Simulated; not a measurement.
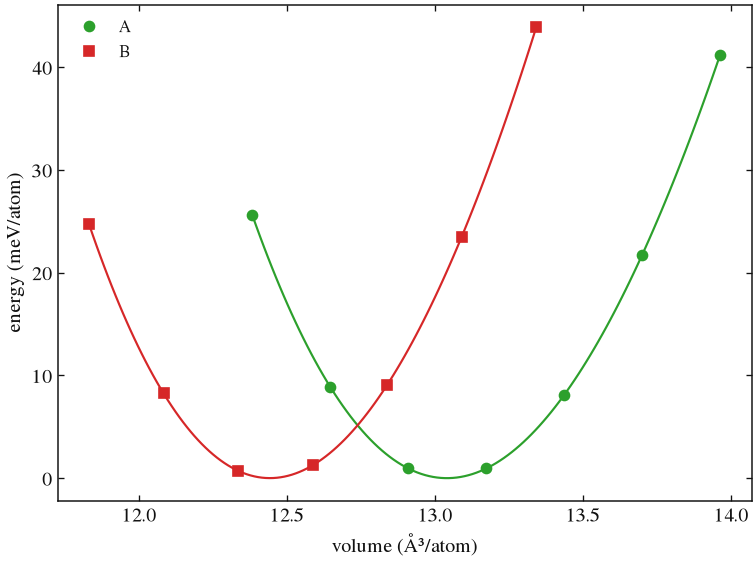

The figure compares two calculations of the energy against volume, each curve from its own zero. The first is for HfC, space group P6_3/mmc (No. 194).

The cell holds 4 atoms.

Calculation: plane-wave DFT, no spin polarisation; energies at scaled volumes of the given cell, shape and fractions fixed, counted from the fit's minimum, third-order Birch-Murnaghan fit. Level: r2SCAN.

```json
{"setting": "k mesh", "value": "9×9×5"}
{"setting": "occupations", "value": "Fermi–Dirac"}
{"setting": "smearing width", "value": "0.05 eV"}
{"setting": "potentials", "value": "built-in PAW"}
{"setting": "wave cutoff", "value": "500 eV"}
{"setting": "density cutoff", "value": "2000 eV"}
```

In the second, Hf is replaced by Zr on all its sites, which gives ZrC in the same structure.

> Which of A and B is the second calculation, and what did the change do?

A. The equilibrium volume rises from 12.44 to 13.04 Å³/atom (+4.8 %) and the bulk modulus falls from 243 to 227 GPa (−6.6 %).

For both, limits of the calculation: the atomic fractions, and in a volume scan the shape, are frozen while scaling, which makes layered, chain and framework solids too stiff.

V0 and the bulk modulus come from third-order Birch–Murnaghan fits.

Of two timed runs behind this (r2SCAN equation of state; inputs of 4 atoms), the shorter took 12 s of wall time and the longer 28 s, on 2 threads of AMD EPYC 7R13 (Zen 3) or Intel Xeon 6975P-C (Granite Rapids). The hosts were shared with other jobs. The program was a development build.
